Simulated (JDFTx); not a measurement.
# MoS2 (P6_3/mmc) in JDFTx: single point with PBEsol

Aim: the single point of MoS2 with PBEsol.

Everything below comes from runs of JDFTx 1.7.0 (patched build). Logs are shortened: lines on timing, memory, paths and dates and some standing lists are left out, and cuts for length are marked. The log counts tension as positive stress, the text compression.

**1. The undisturbed crystal**

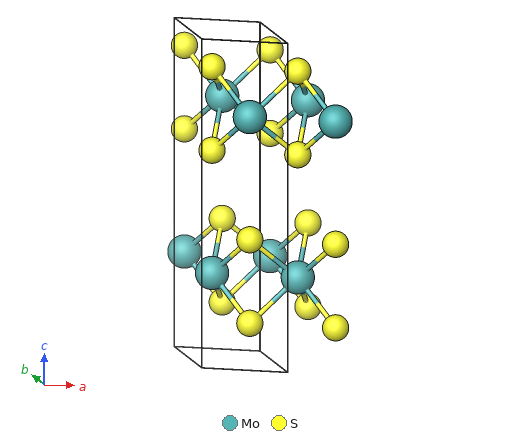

The structure, seen slightly off an axis (molybdenum teal, sulfur yellow).

**2. Single point, PBEsol (atoms moved at random, drawn with an rms of 0.05 Å)**

MoS2.in

```
lattice \
    5.9885420889    -2.9942710445     0.0000000000 \
    0.0000000000     5.1862295807     0.0000000000 \
    0.0000000000     0.0000000000    23.2889847599
coords-type Lattice
ion Mo     0.6827430000     0.3398180000     0.7520050000 1
ion Mo     0.3392490000     0.6523370000     0.2513720000 1
ion S      0.6668130000     0.3413290000     0.3788180000 1
ion S      0.3283820000     0.6473120000     0.8791640000 1
ion S      0.6719700000     0.3412700000     0.1236710000 1
ion S      0.3459790000     0.6701320000     0.6228060000 1

ion-species pseudo/Mo.upf
ion-species pseudo/S.upf
elec-cutoff 40 320
elec-ex-corr gga-PBEsol
kpoint-folding 10 10 3
elec-smearing Fermi 0.0018374661
elec-n-bands 34
electronic-SCF nIterations 100 energyDiffThreshold 1e-09
electronic-minimize nIterations 30 energyDiffThreshold 1e-7
converge-empty-states yes
forces-output-coords Cartesian

dump-name run.$VAR
dump End Ecomponents EigStats BandEigs Kpoints Forces Stress
```

Potentials or basis: PseudoDojo-SR-PBEsol-0.4.1-standard with smoothed tails.

The run is started by

```sh
$ jdftx -c 1 -i MoS2.in -o MoS2.out
```

Standard output:

```text
*************** JDFTx 1.7.0 (patched build) ***************

Input parsed successfully to the following command list (including defaults):
[... the input with its defaults ...]

---------- Setting up symmetries ----------

Found 24 point-group symmetries of the bravais lattice
Found 1 space-group symmetries with basis
Applied RMS atom displacement 0 bohrs to make symmetries exact.

---------- Initializing the Grid ----------
R =
[      5.98854     -2.99427            0  ]
[            0      5.18623            0  ]
[            0            0       23.289  ]
unit cell volume = 723.308
G =
[     1.0492   0.605757         -0  ]
[          0    1.21151          0  ]
[          0         -0   0.269792  ]
Minimum fftbox size, Smin = [  52  52  188  ]
Chosen fftbox size, S = [  54  54  192  ]

---------- Initializing tighter grid for wavefunction operations ----------
R =
[      5.98854     -2.99427            0  ]
[            0      5.18623            0  ]
[            0            0       23.289  ]
unit cell volume = 723.308
G =
[     1.0492   0.605757         -0  ]
[          0    1.21151          0  ]
[          0         -0   0.269792  ]
Minimum fftbox size, Smin = [  36  36  136  ]
Chosen fftbox size, S = [  36  36  140  ]

---------- Exchange Correlation functional ----------
Initalized PBEsol GGA exchange.
Initalized PBEsol GGA correlation.

---------- Setting up pseudopotentials ----------
Width of ionic core gaussian charges (only for fluid interactions / plotting) set to 0

Reading pseudopotential file 'pseudo/Mo.upf':
  'Mo' pseudopotential, 'PBESOL' functional
  Generated using ONCVPSP code by D. R. Hamann
  14 valence electrons, 4 orbitals, 6 projectors, 1001 radial grid points, with lMax = 2
    4S    l: 0   occupation:  2.0   eigenvalue: -2.363064
    4P    l: 1   occupation:  6.0   eigenvalue: -1.413234
    4D    l: 2   occupation:  5.0   eigenvalue: -0.138516
    5S    l: 0   occupation:  1.0   eigenvalue: -0.151378
  Core radius for overlap checks: 1.35 bohrs.

Reading pseudopotential file 'pseudo/S.upf':
  'S' pseudopotential, 'PBESOL' functional
  Generated using ONCVPSP code by D. R. Hamann
  6 valence electrons, 2 orbitals, 6 projectors, 1001 radial grid points, with lMax = 2
    3S    l: 0   occupation:  2.0   eigenvalue: -0.631879
    3P    l: 1   occupation:  4.0   eigenvalue: -0.256451
  Core radius for overlap checks: 1.58 bohrs.

Initialized 2 species with 6 total atoms.

Folded 1 k-points by 10x10x3 to 300 k-points.

---------- Setting up k-points, bands, fillings ----------
Adding inversion symmetry to k-mesh for non-inversion-symmetric unit cell.
Reduced to 152 k-points under symmetry.
Computing the number of bands and number of electrons
Calculating initial fillings.
nElectrons:  52.000000   nBands: 34   nStates: 152

----- Setting up reduced wavefunction bases (one per k-point) -----
average nbasis = 8740.283 , ideal nbasis = 8739.919

---------- Setting up ewald sum ----------
Optimum gaussian width for ewald sums = 2.656599 bohr.
Real space sum over 1183 unit cells with max indices [  6  6  3  ]
Reciprocal space sum over 3751 terms with max indices [  5  5  15  ]

---------- Allocating electronic variables ----------
Initializing wave functions:  linear combination of atomic orbitals
Mo pseudo-atom occupations:   s ( 2 2 )  p ( 6 )  d ( 4 )
S pseudo-atom occupations:   s ( 2 )  p ( 4 )
	FillingsUpdate:  mu: +0.696686089  nElectrons: 52.000000
LCAOMinimize: Iter:   0  F: -177.2794517624290336  |grad|_K:  7.508e-03  alpha:  1.000e+00
LCAOMinimize: 	Step increased F by 3.854529e-01, reducing alpha to 4.021890e-02.
	FillingsUpdate:  mu: +0.597092494  nElectrons: 52.000000
LCAOMinimize: Iter:   1  F: -177.6235878392238305  |grad|_K:  4.555e-03  alpha:  4.022e-02  linmin: -4.977e-01  cgtest:  1.118e+00
[... 19 lines of inner loops ...]
LCAOMinimize: Iter:   9  F: -177.9175733354146871  |grad|_K:  1.167e-06  alpha:  2.729e-01  linmin: -1.284e-04  cgtest:  2.771e-04
	FillingsUpdate:  mu: +0.426831769  nElectrons: 52.000000
LCAOMinimize: Iter:  10  F: -177.9175734175072137  |grad|_K:  9.413e-07  alpha:  5.795e-01  linmin: -5.479e-05  cgtest: -6.613e-05
LCAOMinimize: Converged (|Delta F|<1.000000e-06 for 2 iters).

-------- Electronic minimization -----------
Will mix electronic density at each iteration.
	FillingsUpdate:  mu: +0.426831769  nElectrons: 52.000000
	FillingsUpdate:  mu: +0.417498438  nElectrons: 52.000000
SCF: Cycle:  0   F: -178.086512504142888   dF: -1.689e-01   |Residual|: 2.125e-01   |deigs|: 1.198e-02
	FillingsUpdate:  mu: +0.416684979  nElectrons: 52.000000
SCF: Cycle:  1   F: -178.204788768694073   dF: -1.183e-01   |Residual|: 1.104e-01   |deigs|: 5.323e-03
	FillingsUpdate:  mu: +0.410136543  nElectrons: 52.000000
SCF: Cycle:  2   F: -178.234828451689481   dF: -3.004e-02   |Residual|: 3.936e-02   |deigs|: 7.848e-03
	FillingsUpdate:  mu: +0.412738403  nElectrons: 52.000000
SCF: Cycle:  3   F: -178.237912170693050   dF: -3.084e-03   |Residual|: 2.207e-02   |deigs|: 3.800e-03
	FillingsUpdate:  mu: +0.414206801  nElectrons: 52.000000
SCF: Cycle:  4   F: -178.237336718865180   dF: +5.755e-04   |Residual|: 1.367e-02   |deigs|: 8.939e-04
	FillingsUpdate:  mu: +0.413995328  nElectrons: 52.000000
SCF: Cycle:  5   F: -178.238061227210807   dF: -7.245e-04   |Residual|: 2.623e-03   |deigs|: 5.729e-04
	FillingsUpdate:  mu: +0.413962374  nElectrons: 52.000000
SCF: Cycle:  6   F: -178.238076252956063   dF: -1.503e-05   |Residual|: 1.277e-03   |deigs|: 1.540e-04
	FillingsUpdate:  mu: +0.414077746  nElectrons: 52.000000
SCF: Cycle:  7   F: -178.238080436667360   dF: -4.184e-06   |Residual|: 4.880e-04   |deigs|: 1.224e-04
	FillingsUpdate:  mu: +0.414117939  nElectrons: 52.000000
SCF: Cycle:  8   F: -178.238081225041242   dF: -7.884e-07   |Residual|: 2.322e-04   |deigs|: 4.579e-05
	FillingsUpdate:  mu: +0.414129039  nElectrons: 52.000000
SCF: Cycle:  9   F: -178.238081546249987   dF: -3.212e-07   |Residual|: 1.243e-04   |deigs|: 6.201e-06
	FillingsUpdate:  mu: +0.414129083  nElectrons: 52.000000
SCF: Cycle: 10   F: -178.238081647399326   dF: -1.011e-07   |Residual|: 1.037e-04   |deigs|: 5.212e-06
	FillingsUpdate:  mu: +0.414129267  nElectrons: 52.000000
SCF: Cycle: 11   F: -178.238081703678660   dF: -5.628e-08   |Residual|: 6.219e-05   |deigs|: 4.290e-06
	FillingsUpdate:  mu: +0.414132080  nElectrons: 52.000000
SCF: Cycle: 12   F: -178.238081723021281   dF: -1.934e-08   |Residual|: 2.094e-05   |deigs|: 3.242e-06
	FillingsUpdate:  mu: +0.414131794  nElectrons: 52.000000
SCF: Cycle: 13   F: -178.238081730526090   dF: -7.505e-09   |Residual|: 8.899e-06   |deigs|: 1.094e-06
	FillingsUpdate:  mu: +0.414131304  nElectrons: 52.000000
SCF: Cycle: 14   F: -178.238081733623716   dF: -3.098e-09   |Residual|: 6.565e-06   |deigs|: 1.016e-06
	FillingsUpdate:  mu: +0.414131306  nElectrons: 52.000000
SCF: Cycle: 15   F: -178.238081735210500   dF: -1.587e-09   |Residual|: 1.986e-06   |deigs|: 6.760e-07
	FillingsUpdate:  mu: +0.414131200  nElectrons: 52.000000
SCF: Cycle: 16   F: -178.238081735798062   dF: -5.876e-10   |Residual|: 1.016e-06   |deigs|: 3.561e-07
	FillingsUpdate:  mu: +0.414131242  nElectrons: 52.000000
SCF: Cycle: 17   F: -178.238081736105045   dF: -3.070e-10   |Residual|: 6.916e-07   |deigs|: 2.169e-07
SCF: Converged (|Delta E|<1.000000e-09 for 2 iters).

Setting wave functions to eigenvectors of Hamiltonian
Converging empty states (this may take a while): |deigs|: 4.142e-07

# Stress tensor in Cartesian coordinates [Eh/a0^3]:
[  9.31391e-05  8.40458e-06 -2.84247e-05  ]
[  8.40458e-06  0.000153308 -4.00209e-05  ]
[ -2.84247e-05 -4.00209e-05  0.000123826  ]

# Ionic positions in lattice coordinates:
ion Mo   0.682743000000000   0.339818000000000   0.752005000000000 1
ion Mo   0.339249000000000   0.652337000000000   0.251372000000000 1
ion S   0.666813000000000   0.341329000000000   0.378818000000000 1
ion S   0.328382000000000   0.647312000000000   0.879164000000000 1
ion S   0.671970000000000   0.341270000000000   0.123671000000000 1
ion S   0.345979000000000   0.670132000000000   0.622806000000000 1

# Forces in Cartesian coordinates:
force Mo  -0.006329627266833  -0.014626562868503  -0.008037267229125 1
force Mo  -0.017500234498731   0.022898596396183  -0.001202182183143 1
force S   0.010398598775752  -0.011559376821124  -0.006588386874531 1
force S   0.005132209194122   0.012545345019304  -0.006383423014954 1
force S   0.007180957115966  -0.011336824707922   0.007789571527856 1
force S   0.001118265780762   0.002080301090738   0.014421815041365 1

# Energy components:
   Eewald =     -120.3956446830390661
       EH =       53.4000286117399980
     Eloc =     -167.8062394951027443
      Enl =       23.2548370699252018
      Exc =      -33.1161590020922318
 Exc_core =        6.5910426267995499
       KE =       59.8340532746270100
-------------------------------------
     Etot =     -178.2380815971422408
       TS =        0.0000001389628042
-------------------------------------
        F =     -178.2380817361050447

IonicMinimize: Iter:   0  F: -178.238081736105045  |grad|_K:  1.084e-02
IonicMinimize: None of the convergence criteria satisfied after 0 iterations.

#--- Lowdin population analysis ---
# oxidation-state Mo +0.293 +0.289
# oxidation-state S -0.045 -0.044 -0.046 -0.053

Dumping 'run.eigStats' ...
	eMin: -1.856911 at state 1 ( [ +0.000000 +0.000000 +0.333333 ] spin 0 )
	HOMO: +0.399934 at state 0 ( [ +0.000000 +0.000000 +0.000000 ] spin 0 )
	mu  : +0.414131
	LUMO: +0.431716 at state 52 ( [ +0.200000 +0.200000 +0.000000 ] spin 0 )
	eMax: +0.565592 at state 144 ( [ +0.500000 +0.300000 +0.000000 ] spin 0 )
	HOMO-LUMO gap: +0.031781
	Optical gap  : +0.064081 at state 0 ( [ +0.000000 +0.000000 +0.000000 ] spin 0 )
Done!
[note: mu as printed may lie anywhere between the filled and the empty levels]
```

It took 29 min on 1 thread of Intel Xeon 6975P-C (Granite Rapids), shared host; peak memory 3 GiB.

Results:

| Item | Value |
| --- | --- |
| Free energy | -4850.1053 eV |
| Pressure | -3.6 GPa |
| Largest force | 1.483 eV/Å |
| Band gap on the k mesh | 0.86 eV, indirect (least direct gap 1.74 eV) |

Forces on the atoms (eV/Å):
```
Mo  -0.325 -0.752 -0.413
Mo  -0.900  1.177 -0.062
S    0.535 -0.594 -0.339
S    0.264  0.645 -0.328
S    0.369 -0.583  0.401
S    0.058  0.107  0.742
```

Levels at points of the mesh, in eV from the valence-band top:
```
           k point  band 24  band 25  band 26  band 27  band 28  band 29
(0.00, 0.00, 0.00)    -1.21    -1.11     0.00     1.74     1.91     2.11
(0.00, 0.50, 0.00)    -1.53    -1.27    -1.12     1.67     1.72     2.00
(0.50, 0.00, 0.00)    -1.57    -1.33    -1.11     1.62     1.66     2.00
(0.50, 0.50, 0.00)    -1.59    -1.35    -1.23     1.58     1.66     2.00
```

Caveat: an odd mesh through Γ misses points on the zone boundary, where band edges often lie.
